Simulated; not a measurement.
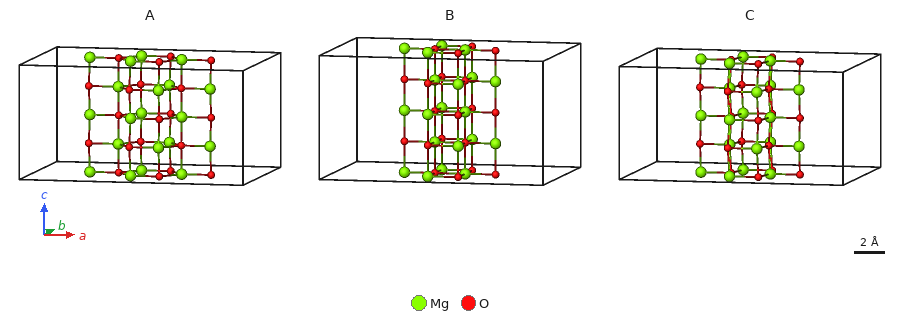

3 geometries from one relaxation of a wire of composition MgO, in shuffled order. A ball-and-stick model of the 2 repeat of the cell, with the vacuum cut short, seen slightly off an axis.

Case: wire along [0 0 1], 16 atoms a period.

These are results of DFT PBEsol, scalar-relativistic, plane waves, PAW, not measurements. Settings: plane-wave cutoff 420 eV; k-point mesh 1 × 1 × 8; occupations gaussian; smearing width 0.05 eV; no spin polarisation; cell relaxed at fixed a, b, alpha, beta, gamma; force threshold 0.02 eV/Å; at most 45 steps.

Q: Put them in the order of the run, from the start to the converged end.

A: B, C, A. They are steps 0, 3, 12, at +4.206 eV per cell of the calculation, +1.066 eV per cell of the calculation relative to the last. The energy falls by 4.206 eV per cell of the calculation in 10 accepted moves (12 points after the start). Largest force component: 1.5 eV/Å at the start, 0.001 eV/Å at the end. The SCF was repeated twice at an unchanged geometry on a basis and grid sized afresh for the cell, which shifted the energy by 23.9 meV per cell of the calculation at most. The largest moves relative to the centre of the atoms, 1.15 Å, are those of Mg atoms. By element the largest moves are Mg 1.15 Å, O 1.11 Å. Along the periodic axis the drawn cell goes c 8.429 → 7.790 Å (−7.6 %). Some distances before and after: Mg–O 2.107 → 4.366 Å, Mg–Mg 2.980 → 2.746 Å, Mg–Mg 2.980 → 2.771 Å, Mg–O 2.107 → 1.950 Å. Bonds break, among them: Mg–O (2.11 → 4.37 Å). Among the angles between lasting bonds that change: Mg–O–Mg 180.0° → 108.2°, O–Mg–O 180.0° → 112.3°, O–Mg–O 90.0° → 127.9°. The run took 3.4 min on 4 threads of AMD EPYC 7R43 64-Core Processor (Zen 3), with other jobs on the host, peak memory 1.7 GiB.
